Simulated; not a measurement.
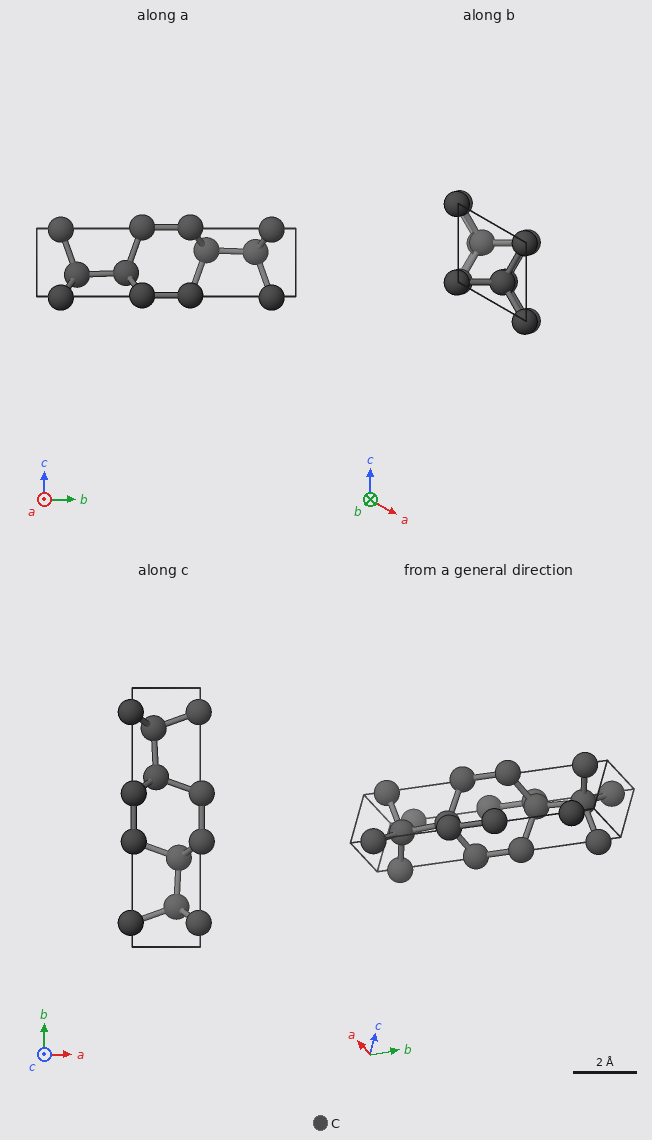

Structure drawing (ball-and-stick), viewed along the a axis, along the b axis, along the c axis and from a general direction. The parallelepiped is the conventional unit cell.

Pairs joined by sticks: C–C up to 1.76 Å (cut-off distances).

Q: How many atoms make up the cell?

A: 8 (carbon), counting shared atoms by their share.

Q: Give the crystal system and centring.

A: Primitive monoclinic.

Q: Give the space group.

A: P2_1 (No. 4), with C on 2a, C on 2a, C on 2a and C on 2a.

Q: What surrounds each C atom?

A: Each C has four C in a tetrahedral arrangement at about 1.5 Å.

Q: What extended units do the bonds make?

A: The bonds build a three-dimensional framework.

Origin of the cell: an entry, possibly a prediction, of the Crystallography Open Database. The cell was then strained or its atoms displaced on purpose. A calculation with the program used it as input.

Time and hardware: the r2SCAN single point behind this (8 atoms in its input) needed 5.7 s on 2 threads of AMD EPYC 9R45 (Zen 5), with a peak memory of 0.67 GiB. The host was shared, so the time is rough. The program was a development build.
